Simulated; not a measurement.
**Nudged elastic band, with input and output: C₂₄S (part 2 of 4)**

The same run, continued: C₂₄S (slab, 25 atoms in the cell); DFT PBE+D3(BJ), scalar-relativistic, plane waves, PAW, no spin polarisation; cutoff 420 eV, 6×6×1 k-mesh, Gaussian smearing of 0.05 eV. The structure derives from an entry of the Crystallography Open Database. The input holds or restrains some coordinates. It belongs to a series of runs on one base structure; here: climbing-image band for a hop of S.

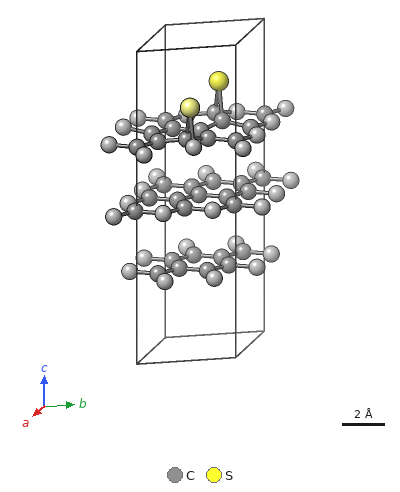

Figure 1. The input geometry (ball-and-stick view of the cell of the calculation, with the vacuum cut short, seen slightly off an axis; neighbours outside the cell are drawn fainter). An atom can appear more than once, as a periodic image.

The program's output, continued
```
NEB image 4
efield: sawtooth ramp at fractional position 0.9809 (set: `efield.ramp_position`, or a place that a band, a saddle search or an elastic batch's reference lends), width 0.0400; the density the first Hamiltonian is built on has a dipole p = -0.176 e·Å; the dipole correction subtracts the counter field D = -5.89e-2 V/Å, which shifts the + side's vacuum level by +1.51 eV against the − side's; the planar-averaged density in the ramp window peaks in size at 1.9e-5 e/Å³
preconditioner: auto → LDOS  [insulator: Δε(μ)=0.142 eV  Ē_g=14.653 eV  σ=0.050 eV  W_gap=0.95  n_scr=82 (ndim 8)  ℏωp=16.1 eV  f_vac=0.553  D(μ)=0.34/eV (n_scr^D=2)  ε∞_Penn≈2.2  β→1.0]
preconditioner: auto → Resta (q_TF=auto, 2.066 Å⁻¹)  ε∞=2.2  [insulator: Δε(μ)=0.188 eV  Ē_g=14.587 eV  σ=0.050 eV  W_gap=0.99  n_scr=82 (ndim 8)  ℏωp=16.1 eV  f_vac=0.555  D(μ)=0.07/eV (n_scr^D=0)  ε∞_Penn≈2.2  vacuum switching on, ρ_ref=1.5e-2 e/Å³  β→0.5]
SCF 6 converged in 9 iterations: F = -6924.774551 eV  dr2 = 5.54e-8
NEB image 5
efield: sawtooth ramp at fractional position 0.9809 (set: `efield.ramp_position`, or a place that a band, a saddle search or an elastic batch's reference lends), width 0.0400; the density the first Hamiltonian is built on has a dipole p = -0.181 e·Å; the dipole correction subtracts the counter field D = -6.07e-2 V/Å, which shifts the + side's vacuum level by +1.56 eV against the − side's; the planar-averaged density in the ramp window peaks in size at 2.1e-5 e/Å³
preconditioner: auto → LDOS  [insulator: Δε(μ)=0.135 eV  Ē_g=14.673 eV  σ=0.050 eV  W_gap=0.94  n_scr=82 (ndim 8)  ℏωp=16.1 eV  f_vac=0.553  D(μ)=0.41/eV (n_scr^D=2)  ε∞_Penn≈2.2  β→1.0]
SCF 7 converged in 10 iterations: F = -6925.000090 eV  dr2 = 4.78e-8
NEB iter   1: max|band force component| = 2.447e0 eV/Å  barrier→ = 0.5101 eV  barrier← = 0.5102 eV  Δτ_max = 0.1160 Å  (64 SCF iters)
NEB image 1
Initial density: handed on by an earlier stage of this run
Initial wavefunctions: those handed on with the density
efield: sawtooth ramp at fractional position 0.9809 (set: `efield.ramp_position`, or a place that a band, a saddle search or an elastic batch's reference lends), width 0.0400; the density the first Hamiltonian is built on has a dipole p = -0.147 e·Å; the dipole correction subtracts the counter field D = -4.91e-2 V/Å, which shifts the + side's vacuum level by +1.26 eV against the − side's; the planar-averaged density in the ramp window peaks in size at 1.3e-7 e/Å³
preconditioner: auto → LDOS  [insulator: Δε(μ)=0.113 eV  Ē_g=14.564 eV  σ=0.050 eV  W_gap=0.89  n_scr=82 (ndim 8)  ℏωp=16.1 eV  f_vac=0.554  D(μ)=0.71/eV (n_scr^D=2)  ε∞_Penn≈2.2  β→1.0]
SCF 8 converged in 10 iterations: F = -6925.099793 eV  dr2 = 1.46e-8
NEB image 2
efield: sawtooth ramp at fractional position 0.9809 (set: `efield.ramp_position`, or a place that a band, a saddle search or an elastic batch's reference lends), width 0.0400; the density the first Hamiltonian is built on has a dipole p = -0.148 e·Å; the dipole correction subtracts the counter field D = -4.94e-2 V/Å, which shifts the + side's vacuum level by +1.27 eV against the − side's; the planar-averaged density in the ramp window peaks in size at 1.3e-7 e/Å³
preconditioner: auto → LDOS  [insulator: Δε(μ)=0.111 eV  Ē_g=14.558 eV  σ=0.050 eV  W_gap=0.88  n_scr=82 (ndim 8)  ℏωp=16.1 eV  f_vac=0.554  D(μ)=0.74/eV (n_scr^D=4)  ε∞_Penn≈2.2  β→1.0]
SCF 9 converged in 9 iterations: F = -6925.003935 eV  dr2 = 3.64e-8
NEB image 3
efield: sawtooth ramp at fractional position 0.9809 (set: `efield.ramp_position`, or a place that a band, a saddle search or an elastic batch's reference lends), width 0.0400; the density the first Hamiltonian is built on has a dipole p = -0.115 e·Å; the dipole correction subtracts the counter field D = -3.84e-2 V/Å, which shifts the + side's vacuum level by +0.99 eV against the − side's; the planar-averaged density in the ramp window peaks in size at 1.5e-7 e/Å³
preconditioner: auto → LDOS  [metal: Δε(μ)=0.041 eV  Ē_g=14.537 eV  σ=0.050 eV  W_gap=0.44  n_scr=82 (ndim 8)  ℏωp=16.1 eV  f_vac=0.553  D(μ)=2.33/eV (n_scr^D=6)  β→1.0]
SCF 10 converged in 8 iterations: F = -6925.185531 eV  dr2 = 1.63e-8
NEB image 4
efield: sawtooth ramp at fractional position 0.9809 (set: `efield.ramp_position`, or a place that a band, a saddle search or an elastic batch's reference lends), width 0.0400; the density the first Hamiltonian is built on has a dipole p = -0.143 e·Å; the dipole correction subtracts the counter field D = -4.78e-2 V/Å, which shifts the + side's vacuum level by +1.23 eV against the − side's; the planar-averaged density in the ramp window peaks in size at 1.3e-7 e/Å³
preconditioner: auto → LDOS  [insulator: Δε(μ)=0.135 eV  Ē_g=14.557 eV  σ=0.050 eV  W_gap=0.94  n_scr=82 (ndim 8)  ℏωp=16.1 eV  f_vac=0.553  D(μ)=0.41/eV (n_scr^D=2)  ε∞_Penn≈2.2  β→1.0]
SCF 11 converged in 10 iterations: F = -6924.979903 eV  dr2 = 5.66e-8
NEB image 5
efield: sawtooth ramp at fractional position 0.9809 (set: `efield.ramp_position`, or a place that a band, a saddle search or an elastic batch's reference lends), width 0.0400; the density the first Hamiltonian is built on has a dipole p = -0.139 e·Å; the dipole correction subtracts the counter field D = -4.64e-2 V/Å, which shifts the + side's vacuum level by +1.19 eV against the − side's; the planar-averaged density in the ramp window peaks in size at 9.5e-8 e/Å³
preconditioner: auto → LDOS  [insulator: Δε(μ)=0.136 eV  Ē_g=14.561 eV  σ=0.050 eV  W_gap=0.95  n_scr=82 (ndim 8)  ℏωp=16.1 eV  f_vac=0.554  D(μ)=0.40/eV (n_scr^D=2)  ε∞_Penn≈2.2  β→1.0]
SCF 12 converged in 10 iterations: F = -6925.102739 eV  dr2 = 5.03e-8
NEB iter   2: max|band force component| = 1.106e0 eV/Å  barrier→ = 0.3048 eV  barrier← = 0.3048 eV  Δτ_max = 0.1006 Å  (47 SCF iters)
[... from here on the SCF iterations and repeated set-up lines of each step are left out, up to the last step ...]
NEB image 1
SCF 13 converged in 9 iterations: F = -6925.094570 eV  dr2 = 9.02e-8
NEB image 2
SCF 14 converged in 9 iterations: F = -6925.078949 eV  dr2 = 4.24e-8
NEB image 3
SCF 15 converged in 8 iterations: F = -6925.240094 eV  dr2 = 1.53e-8
NEB image 4
SCF 16 converged in 10 iterations: F = -6925.044121 eV  dr2 = 2.29e-8
NEB image 5
SCF 17 converged in 10 iterations: F = -6925.084039 eV  dr2 = 7.39e-8
NEB iter   3: max|band force component| = 6.125e-1 eV/Å  barrier→ = 0.2406 eV  barrier← = 0.2406 eV  Δτ_max = 0.1881 Å  (46 SCF iters)
NEB image 1
SCF 18 converged in 9 iterations: F = -6925.061718 eV  dr2 = 7.18e-9
NEB image 2
SCF 19 converged in 10 iterations: F = -6925.137521 eV  dr2 = 1.96e-8
NEB image 3
SCF 20 converged in 9 iterations: F = -6925.247709 eV  dr2 = 2.56e-8
NEB image 4
SCF 21 converged in 12 iterations: F = -6925.046587 eV  dr2 = 1.36e-8
NEB image 5
SCF 22 converged in 11 iterations: F = -6925.110856 eV  dr2 = 1.63e-8
NEB iter   4: max|band force component| = 5.395e-1 eV/Å  barrier→ = 0.2381 eV  barrier← = 0.2381 eV  Δτ_max = 0.1532 Å  (51 SCF iters)
NEB image 1
SCF 23 converged in 9 iterations: F = -6925.115671 eV  dr2 = 2.32e-8
NEB image 2
SCF 24 converged in 10 iterations: F = -6925.130834 eV  dr2 = 2.44e-8
NEB image 3
SCF 25 converged in 11 iterations: F = -6925.260872 eV  dr2 = 4.54e-9
NEB image 4
SCF 26 converged in 11 iterations: F = -6925.107055 eV  dr2 = 2.70e-8
NEB image 5
SCF 27 converged in 11 iterations: F = -6925.081817 eV  dr2 = 3.86e-8
NEB iter   5: max|band force component| = 4.562e-1 eV/Å  barrier→ = 0.2029 eV  barrier← = 0.2029 eV  CI = image 5  Δτ_max = 0.1979 Å  (52 SCF iters)
NEB image 1
SCF 28 converged in 9 iterations: F = -6925.146926 eV  dr2 = 4.24e-8
NEB image 2
SCF 29 converged in 9 iterations: F = -6925.165508 eV  dr2 = 6.73e-8
NEB image 3
SCF 30 converged in 7 iterations: F = -6925.269728 eV  dr2 = 9.78e-8
NEB image 4
SCF 31 converged in 10 iterations: F = -6925.226884 eV  dr2 = 3.10e-8
NEB image 5
SCF 32 converged in 12 iterations: F = -6924.988020 eV  dr2 = 2.09e-8
NEB iter   6: max|band force component| = 6.924e-1 eV/Å  barrier→ = 0.2967 eV  barrier← = 0.2967 eV  CI = image 5  Δτ_max = 0.1006 Å  (47 SCF iters)
NEB image 1
SCF 33 converged in 9 iterations: F = -6925.196642 eV  dr2 = 1.06e-8
NEB image 2
SCF 34 converged in 9 iterations: F = -6925.184553 eV  dr2 = 9.31e-8
NEB image 3
SCF 35 converged in 7 iterations: F = -6925.272162 eV  dr2 = 9.30e-8
NEB image 4
SCF 36 converged in 8 iterations: F = -6925.253799 eV  dr2 = 7.23e-8
NEB image 5
SCF 37 converged in 9 iterations: F = -6925.013203 eV  dr2 = 1.82e-8
NEB iter   7: max|band force component| = 5.057e-1 eV/Å  barrier→ = 0.2715 eV  barrier← = 0.2715 eV  CI = image 5  Δτ_max = 0.1002 Å  (42 SCF iters)
NEB image 1
SCF 38 converged in 9 iterations: F = -6925.233964 eV  dr2 = 4.77e-9
NEB image 2
SCF 39 converged in 9 iterations: F = -6925.186825 eV  dr2 = 3.34e-8
NEB image 3
SCF 40 converged in 8 iterations: F = -6925.275564 eV  dr2 = 7.92e-9
NEB image 4
SCF 41 converged in 8 iterations: F = -6925.262483 eV  dr2 = 5.61e-8
NEB image 5
SCF 42 converged in 10 iterations: F = -6925.019744 eV  dr2 = 3.93e-8
NEB iter   8: max|band force component| = 2.648e-1 eV/Å  barrier→ = 0.2649 eV  barrier← = 0.2650 eV  CI = image 5  Δτ_max = 0.1009 Å  (44 SCF iters)
NEB image 1
SCF 43 converged in 8 iterations: F = -6925.270301 eV  dr2 = 9.35e-9
NEB image 2
SCF 44 converged in 11 iterations: F = -6925.129981 eV  dr2 = 3.73e-8
NEB image 3
SCF 45 converged in 8 iterations: F = -6925.279186 eV  dr2 = 1.86e-8
NEB image 4
SCF 46 converged in 8 iterations: F = -6925.266821 eV  dr2 = 2.06e-8
NEB image 5
SCF 47 converged in 8 iterations: F = -6925.022816 eV  dr2 = 3.74e-8
NEB iter   9: max|band force component| = 2.307e-1 eV/Å  barrier→ = 0.2619 eV  barrier← = 0.2619 eV  CI = image 5  Δτ_max = 0.1001 Å  (43 SCF iters)
NEB image 1
SCF 48 converged in 8 iterations: F = -6925.275019 eV  dr2 = 1.99e-8
NEB image 2
SCF 49 converged in 12 iterations: F = -6925.131457 eV  dr2 = 4.66e-9
NEB image 3
SCF 50 converged in 7 iterations: F = -6925.282075 eV  dr2 = 9.06e-8
NEB image 4
SCF 51 converged in 7 iterations: F = -6925.269991 eV  dr2 = 3.63e-8
NEB image 5
SCF 52 converged in 8 iterations: F = -6925.025205 eV  dr2 = 4.85e-8
NEB iter  10: max|band force component| = 1.681e-1 eV/Å  barrier→ = 0.2595 eV  barrier← = 0.2595 eV  CI = image 5  Δτ_max = 0.1002 Å  (42 SCF iters)
NEB image 1
SCF 53 converged in 7 iterations: F = -6925.276387 eV  dr2 = 4.06e-8
NEB image 2
SCF 54 converged in 9 iterations: F = -6925.156107 eV  dr2 = 2.64e-8
NEB image 3
SCF 55 converged in 7 iterations: F = -6925.283119 eV  dr2 = 4.46e-8
NEB image 4
SCF 56 converged in 7 iterations: F = -6925.270884 eV  dr2 = 1.78e-8
NEB image 5
SCF 57 converged in 8 iterations: F = -6925.027175 eV  dr2 = 5.77e-8
NEB iter  11: max|band force component| = 3.121e-1 eV/Å  barrier→ = 0.2575 eV  barrier← = 0.2575 eV  CI = image 5  Δτ_max = 0.1000 Å  (38 SCF iters)
NEB image 1
SCF 58 converged in 9 iterations: F = -6925.276178 eV  dr2 = 4.41e-9
NEB image 2
SCF 59 converged in 9 iterations: F = -6925.216871 eV  dr2 = 3.07e-8
NEB image 3
SCF 60 converged in 6 iterations: F = -6925.283405 eV  dr2 = 9.65e-8
NEB image 4
SCF 61 converged in 6 iterations: F = -6925.270638 eV  dr2 = 6.73e-8
NEB image 5
SCF 62 converged in 8 iterations: F = -6925.030030 eV  dr2 = 6.81e-8
NEB iter  12: max|band force component| = 3.236e-1 eV/Å  barrier→ = 0.2547 eV  barrier← = 0.2547 eV  CI = image 5  Δτ_max = 0.1000 Å  (38 SCF iters)
NEB image 1
SCF 63 converged in 8 iterations: F = -6925.279162 eV  dr2 = 2.26e-8
NEB image 2
SCF 64 converged in 9 iterations: F = -6925.254924 eV  dr2 = 1.05e-8
NEB image 3
SCF 65 converged in 7 iterations: F = -6925.282299 eV  dr2 = 3.85e-8
NEB image 4
SCF 66 converged in 7 iterations: F = -6925.268896 eV  dr2 = 5.23e-8
NEB image 5
SCF 67 converged in 7 iterations: F = -6925.032464 eV  dr2 = 7.81e-8
NEB iter  13: max|band force component| = 3.368e-1 eV/Å  barrier→ = 0.2522 eV  barrier← = 0.2523 eV  CI = image 5  Δτ_max = 0.0987 Å  (38 SCF iters)
NEB image 1
SCF 68 converged in 7 iterations: F = -6925.280444 eV  dr2 = 3.62e-8
NEB image 2
SCF 69 converged in 8 iterations: F = -6925.271900 eV  dr2 = 5.71e-8
NEB image 3
SCF 70 converged in 8 iterations: F = -6925.279507 eV  dr2 = 1.05e-8
NEB image 4
SCF 71 converged in 8 iterations: F = -6925.267190 eV  dr2 = 7.12e-8
NEB image 5
SCF 72 converged in 8 iterations: F = -6925.034602 eV  dr2 = 8.26e-9
NEB iter  14: max|band force component| = 1.571e-1 eV/Å  barrier→ = 0.2501 eV  barrier← = 0.2501 eV  CI = image 5  Δτ_max = 0.0643 Å  (39 SCF iters)
NEB image 1
SCF 73 converged in 7 iterations: F = -6925.281123 eV  dr2 = 2.70e-8
NEB image 2
SCF 74 converged in 9 iterations: F = -6925.277751 eV  dr2 = 5.33e-9
NEB image 3
SCF 75 converged in 7 iterations: F = -6925.277483 eV  dr2 = 3.06e-8
NEB image 4
SCF 76 converged in 8 iterations: F = -6925.267682 eV  dr2 = 5.64e-8
NEB image 5
SCF 77 converged in 7 iterations: F = -6925.036228 eV  dr2 = 9.82e-8
NEB iter  15: max|band force component| = 6.455e-2 eV/Å  barrier→ = 0.2485 eV  barrier← = 0.2485 eV  CI = image 5  Δτ_max = 0.0660 Å  (38 SCF iters)
NEB image 1
SCF 78 converged in 6 iterations: F = -6925.281523 eV  dr2 = 9.61e-8
NEB image 2
SCF 79 converged in 7 iterations: F = -6925.280193 eV  dr2 = 9.70e-8
NEB image 3
SCF 80 converged in 7 iterations: F = -6925.275055 eV  dr2 = 4.30e-8
NEB image 4
SCF 81 converged in 8 iterations: F = -6925.267975 eV  dr2 = 2.92e-8
NEB image 5
SCF 82 converged in 7 iterations: F = -6925.037738 eV  dr2 = 6.62e-8
NEB iter  16: max|band force component| = 5.083e-2 eV/Å  barrier→ = 0.2469 eV  barrier← = 0.2470 eV  CI = image 5  Δτ_max = 0.0756 Å  (35 SCF iters)
NEB image 1
SCF 83 converged in 6 iterations: F = -6925.281879 eV  dr2 = 4.39e-8
NEB image 2
SCF 84 converged in 8 iterations: F = -6925.281479 eV  dr2 = 1.36e-8
NEB image 3
SCF 85 converged in 8 iterations: F = -6925.272953 eV  dr2 = 1.95e-8
NEB image 4
SCF 86 converged in 8 iterations: F = -6925.268596 eV  dr2 = 3.45e-8
NEB image 5
SCF 87 converged in 8 iterations: F = -6925.039087 eV  dr2 = 4.42e-9
NEB iter  17: max|band force component| = 4.130e-2 eV/Å  barrier→ = 0.2456 eV  barrier← = 0.2456 eV  CI = image 5  Δτ_max = 0.0636 Å  (38 SCF iters)
NEB image 5
SCF 88 converged in 8 iterations: F = -6925.040336 eV  dr2 = 1.22e-8
NEB iter  18: max|band force component| = 4.808e-1 eV/Å  barrier→ = 0.2444 eV  barrier← = 0.2444 eV  CI = image 5  Δτ_max = 0.1000 Å  (8 SCF iters)
NEB image 1
SCF 89 converged in 8 iterations: F = -6925.277946 eV  dr2 = 1.88e-8
NEB image 2
SCF 90 converged in 8 iterations: F = -6925.275387 eV  dr2 = 9.46e-9
NEB image 3
SCF 91 converged in 8 iterations: F = -6925.269602 eV  dr2 = 4.72e-8
NEB image 4
SCF 92 converged in 9 iterations: F = -6925.269756 eV  dr2 = 3.16e-8
NEB image 5
SCF 93 converged in 8 iterations: F = -6925.041273 eV  dr2 = 3.64e-8
NEB iter  19: max|band force component| = 1.630e-1 eV/Å  barrier→ = 0.2434 eV  barrier← = 0.2435 eV  CI = image 5  Δτ_max = 0.1994 Å  (41 SCF iters)
NEB image 1
SCF 94 converged in 9 iterations: F = -6925.259886 eV  dr2 = 5.06e-9
NEB image 2
SCF 95 converged in 8 iterations: F = -6925.275281 eV  dr2 = 1.11e-8
NEB image 3
SCF 96 converged in 9 iterations: F = -6925.266382 eV  dr2 = 2.54e-8
NEB image 4
SCF 97 converged in 9 iterations: F = -6925.272757 eV  dr2 = 1.15e-8
NEB image 5
SCF 98 converged in 9 iterations: F = -6925.041888 eV  dr2 = 7.71e-9
NEB iter  20: max|band force component| = 8.366e-2 eV/Å  barrier→ = 0.2428 eV  barrier← = 0.2428 eV  CI = image 5  Δτ_max = 0.1106 Å  (44 SCF iters)
NEB image 1
SCF 99 converged in 9 iterations: F = -6925.258556 eV  dr2 = 2.60e-9
NEB image 2
SCF 100 converged in 7 iterations: F = -6925.276045 eV  dr2 = 3.20e-8
NEB image 3
SCF 101 converged in 8 iterations: F = -6925.266907 eV  dr2 = 3.21e-8
NEB image 4
SCF 102 converged in 8 iterations: F = -6925.274937 eV  dr2 = 3.88e-8
NEB image 5
SCF 103 converged in 9 iterations: F = -6925.043450 eV  dr2 = 1.13e-8
NEB iter  21: max|band force component| = 1.073e-1 eV/Å  barrier→ = 0.2412 eV  barrier← = 0.2413 eV  CI = image 5  Δτ_max = 0.0553 Å  (41 SCF iters)
NEB image 1
SCF 104 converged in 8 iterations: F = -6925.261918 eV  dr2 = 5.84e-8
NEB image 2
SCF 105 converged in 7 iterations: F = -6925.277151 eV  dr2 = 2.12e-8
NEB image 3
SCF 106 converged in 8 iterations: F = -6925.267486 eV  dr2 = 3.68e-8
NEB image 4
SCF 107 converged in 7 iterations: F = -6925.275609 eV  dr2 = 2.11e-8
NEB image 5
SCF 108 converged in 7 iterations: F = -6925.044020 eV  dr2 = 9.00e-8
NEB iter  22: max|band force component| = 7.093e-2 eV/Å  barrier→ = 0.2407 eV  barrier← = 0.2407 eV  CI = image 5  Δτ_max = 0.0553 Å  (37 SCF iters)
NEB image 1
SCF 109 converged in 10 iterations: F = -6925.259090 eV  dr2 = 2.37e-8
NEB image 2
SCF 110 converged in 7 iterations: F = -6925.277351 eV  dr2 = 1.37e-8
NEB image 3
SCF 111 converged in 8 iterations: F = -6925.268256 eV  dr2 = 2.25e-8
NEB image 4
SCF 112 converged in 8 iterations: F = -6925.275639 eV  dr2 = 3.23e-8
NEB image 5
SCF 113 converged in 6 iterations: F = -6925.044139 eV  dr2 = 5.18e-8
NEB iter  23: max|band force component| = 5.193e-2 eV/Å  barrier→ = 0.2405 eV  barrier← = 0.2406 eV  CI = image 5  Δτ_max = 0.0553 Å  (39 SCF iters)
NEB image 1
SCF 114 converged in 9 iterations: F = -6925.258631 eV  dr2 = 9.78e-9
NEB image 2
SCF 115 converged in 7 iterations: F = -6925.278195 eV  dr2 = 5.77e-8
NEB image 3
SCF 116 converged in 7 iterations: F = -6925.268477 eV  dr2 = 3.86e-8
NEB image 4
SCF 117 converged in 9 iterations: F = -6925.275740 eV  dr2 = 8.42e-8
NEB image 5
SCF 118 converged in 6 iterations: F = -6925.044173 eV  dr2 = 1.98e-8
NEB iter  24: max|band force component| = 7.616e-2 eV/Å  barrier→ = 0.2405 eV  barrier← = 0.2406 eV  CI = image 5  Δτ_max = 0.0277 Å  (38 SCF iters)
NEB image 1
efield: sawtooth ramp at fractional position 0.9809 (set: `efield.ramp_position`, or a place that a band, a saddle search or an elastic batch's reference lends), width 0.0400; the density the first Hamiltonian is built on has a dipole p = -0.108 e·Å; the dipole correction subtracts the counter field D = -3.60e-2 V/Å, which shifts the + side's vacuum level by +0.93 eV against the − side's; the planar-averaged density in the ramp window peaks in size at 8.2e-8 e/Å³
preconditioner: auto → LDOS  [insulator: Δε(μ)=0.141 eV  Ē_g=14.555 eV  σ=0.050 eV  W_gap=0.95  n_scr=82 (ndim 8)  ℏωp=16.1 eV  f_vac=0.554  D(μ)=0.36/eV (n_scr^D=2)  ε∞_Penn≈2.2  β→1.0]
SCF 119 converged in 7 iterations: F = -6925.257579 eV  dr2 = 2.97e-8
NEB image 2
efield: sawtooth ramp at fractional position 0.9809 (set: `efield.ramp_position`, or a place that a band, a saddle search or an elastic batch's reference lends), width 0.0400; the density the first Hamiltonian is built on has a dipole p = -0.097 e·Å; the dipole correction subtracts the counter field D = -3.24e-2 V/Å, which shifts the + side's vacuum level by +0.83 eV against the − side's; the planar-averaged density in the ramp window peaks in size at 1.4e-7 e/Å³
preconditioner: auto → LDOS  [insulator: Δε(μ)=0.062 eV  Ē_g=14.551 eV  σ=0.050 eV  W_gap=0.61  n_scr=82 (ndim 8)  ℏωp=16.1 eV  f_vac=0.555  D(μ)=2.27/eV (n_scr^D=6)  ε∞_Penn≈2.2  β→1.0]
SCF 120 converged in 6 iterations: F = -6925.278818 eV  dr2 = 8.30e-8
NEB image 3
efield: sawtooth ramp at fractional position 0.9809 (set: `efield.ramp_position`, or a place that a band, a saddle search or an elastic batch's reference lends), width 0.0400; the density the first Hamiltonian is built on has a dipole p = -0.098 e·Å; the dipole correction subtracts the counter field D = -3.27e-2 V/Å, which shifts the + side's vacuum level by +0.84 eV against the − side's; the planar-averaged density in the ramp window peaks in size at 7.6e-8 e/Å³
preconditioner: auto → LDOS  [insulator: Δε(μ)=0.086 eV  Ē_g=14.550 eV  σ=0.050 eV  W_gap=0.78  n_scr=82 (ndim 8)  ℏωp=16.1 eV  f_vac=0.554  D(μ)=1.46/eV (n_scr^D=4)  ε∞_Penn≈2.2  β→1.0]
SCF 121 converged in 7 iterations: F = -6925.268725 eV  dr2 = 5.27e-8
```

Run time: the PBE+D3(BJ) path search behind this (25 atoms in its input) needed 26 min of wall time on 4 threads of Intel Xeon 6975P-C (Granite Rapids), with a peak memory of 4 GiB. Command: `dft run input.yaml --threads 4 --pin off --max-ram 10240MiB --backend cpu --events-out ev --progress --plain --runs-dir out`. The host was shared with other jobs. The program was a development build.
